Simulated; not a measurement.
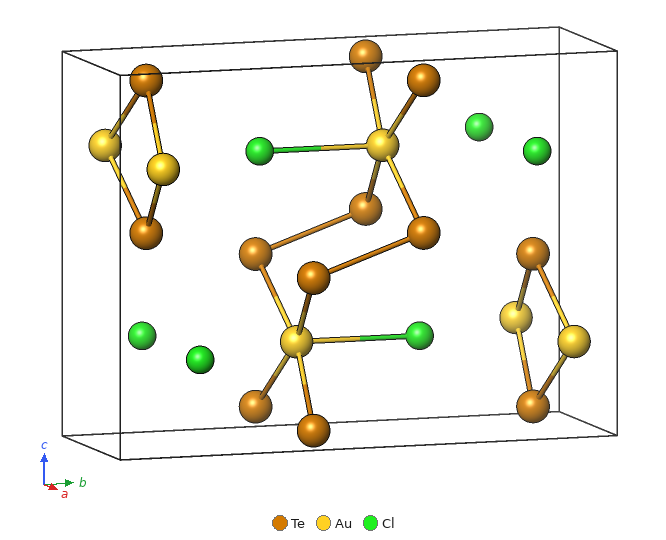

We look at a ball-and-stick model of the crystal slightly off an axis. One conventional unit cell is outlined, and atoms on its boundary appear in each equivalent place.

Contacts drawn as bonds: Au–Cl up to 3.09 Å, Au–Te up to 3.37 Å, Te–Te up to 3.20 Å (cut-off distances).

The composition is Te2AuCl.

> How many neighbours does Au have, and of what kind?

Each Au has four Te and one Cl in a distorted square pyramidal arrangement.

> What is the coordination of Cl?

One Au.

> Does the bonding give isolated units, chains, sheets or a framework?

The contacts within bonding distance build Te2AuCl layers parallel to (010).

Its origin is a structure based on an entry of the Crystallography Open Database. Earlier steps of the study may have refined or changed the cell and positions. It was run through an electronic-structure code as a DFT input.

Run time: the PBE+D3(BJ) single point behind this (8 atoms in its input) needed 46 s of wall time on 2 threads of Arm Neoverse V1, with a peak memory of 0.9 GiB. The host was shared with other jobs. The program was a development build.
